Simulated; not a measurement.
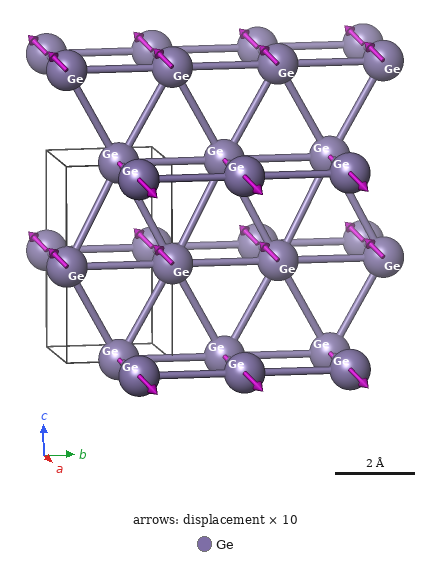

A relaxation of solid Ge (set up in P-1). The starting structure is drawn; purple arrows show the displacements (the part carried along by the change of the cell is left out), magnified 10 times.

A ball-and-stick model of the cell of the calculation, repeated 2 × 3 × 2 with one cell outlined, seen slightly off an axis.

Case: all atoms moved at random, sigma 0.1 Å for each component, cell strained at random, sigma 0.01; relaxed back.

These are results of DFT PBEsol, scalar-relativistic, plane waves, PAW, not measurements.

The input:
```yaml
crystal:
  lattice:
    - [-0.0459885578, 0.0099959818, -2.666225217]
    - [2.7733763363, 0.0089436615, 0.0481200059]
    - [-0.0162978987, -5.0943092877, 0.0190597675]
  atoms:
    - { symbol: Ge, position: [-0.0221282367, 0.5002130015, 0.0083524732] }
    - { symbol: Ge, position: [0.0221282367, -0.0002130015, 0.4916475268] }
basis:
  ecutwfc: 420
kpoints:
  mp_grid: { grid: [12, 12, 8] }
hamiltonian:
  xc: pbesol
scf:
  occupations: { method: gaussian, width: 0.15 }
output:
  forces: true
  stress: true
  eigenvalues: true
  write_density: true
  write_potential: true
  elf: true
  volumetric_format: npy
relax:
  adjacent_minimum: "off"
  f_tol: 0.01
  max_steps: 80
  cell: { stress_tol: 0.1 }
```

Launched with:
```bash
dft run input.yaml --threads 1 --pin off --max-ram 2560MiB --backend cpu --events-out ev --progress --plain --runs-dir out
```

Describe the change and its energy.

The energy falls by 19.6 meV per atom in 11 accepted moves (14 points after the start). The largest force component goes from 0.19 to 0.00032 eV/Å. The pressure goes from −1.20 to −0.03 GPa. The line search rejected the trial steps at points 9, 10 of the run, counted from 0. At 1 point the geometry stayed and the basis and grid were re-selected for the new cell (energy shift of 0.1 meV per atom at most each time). The largest moves relative to the cell, 0.080 Å, are those of Ge1 and Ge2. Ge1 goes along [3 2 −1]. The volume changes by −2.1 %, with a 2.667 → 2.643 Å (−0.9 %), b 2.774 → 2.828 Å (+2.0 %), c 5.094 → 4.929 Å (−3.3 %), α 90.4° → 90.0°, β 90.4° → 90.0°, γ 92.0° → 90.0°. Among the contacts that change: Ge1–Ge2 2.984 → 2.805 Å, Ge1–Ge2 (another image) 2.973 → 2.880 Å, Ge1–Ge1 2.774 → 2.828 Å, Ge1–Ge2 (another image) 2.838 → 2.879 Å. The space group (tolerance 0.01 Å) goes from P-1 (No. 2) to Pmma (No. 51). Cost: 6.2 min on 1 thread of Oxide Virtual Turin-like Processor (Zen 5), with other jobs on the host, peak memory 0.66 GiB.
